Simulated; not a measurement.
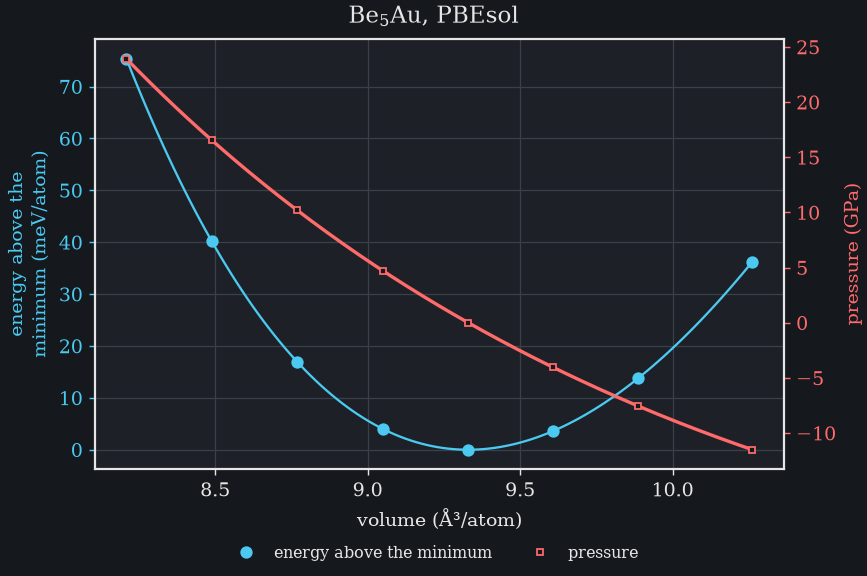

Figure. Energy above the minimum and pressure against volume for Be₅Au, space group F-43m (No. 216).

A third-order Birch–Murnaghan fit gives V0 = 9.33 Å³/atom, B0 = 146 GPa and B′ = 3.9. The energy above the minimum is 75.3 meV/atom at volume 8.209 Å³/atom and 36.2 meV/atom at 10.262 Å³/atom; the lowest computed point is at volume 9.329 Å³/atom (0.0 meV/atom), and no other minimum shows. The pressure falls from 23.92 GPa at volume 8.209 Å³/atom to −11.52 GPa at 10.262 Å³/atom, and changes sign near 9.33 Å³/atom. The solid is metallic at every point.

Computed with an electronic-structure code: third-order Birch-Murnaghan fit to density functional energies at scaled volumes of the given relaxed cell, shape and atoms relaxed at each volume (as far as symmetry leaves them free); energies count from the fitted minimum; plane waves with PAW datasets, Γ-centred k mesh. Level: PBEsol, no spin polarisation.

- wave cutoff: 420 eV
- k mesh: 10×10×10
- occupations: Gaussian
- smearing width: 0.1 eV

Cell as given: a = 4.294 Å, b = 4.294 Å, c = 4.294 Å, α = 60.00°, β = 60.00°, γ = 60.00°; 6 atoms.

One of the inputs:
```
crystal:
  lattice:
    - [0.0, 3.0485, 3.0485]
    - [3.0485, 0.0, 3.0485]
    - [3.0485, 3.0485, 0.0]
  atoms:
    - { symbol: Be, position: [0.625, 0.625, 0.625] }
    - { symbol: Be, position: [0.125, 0.625, 0.625] }
    - { symbol: Be, position: [0.625, 0.625, 0.125] }
    - { symbol: Be, position: [0.625, 0.125, 0.625] }
    - { symbol: Be, position: [0.25, 0.25, 0.25] }
    - { symbol: Au, position: [0.0, 0.0, 0.0] }
basis:
  ecutwfc: 420
kpoints:
  mp_grid: { grid: [10, 10, 10] }
hamiltonian:
  xc: pbesol
scf:
  occupations: { method: gaussian, width: 0.1 }
output:
  forces: true
  stress: true
  eigenvalues: true
  write_density: true
  write_potential: true
  elf: true
  volumetric_format: npy
relax:
  adjacent_minimum: "off"
  f_tol: 0.005
  max_steps: 80
  cell: { stress_tol: 0.05 }
```

Run as:
```bash
dft run input.yaml --threads 1 --pin off --max-ram 2560MiB --backend cpu --events-out ev --progress --plain --runs-dir out
```

Wall times with 6 atoms in the input, where recorded: PBEsol relaxation (7 runs), 11 to 13 s each on one thread of Arm Neoverse V1; PBEsol cell relaxation, 20 s on one thread of Arm Neoverse V2. Each time covers all that its run computed. The hosts were shared, so the times are rough. The program was a development build.
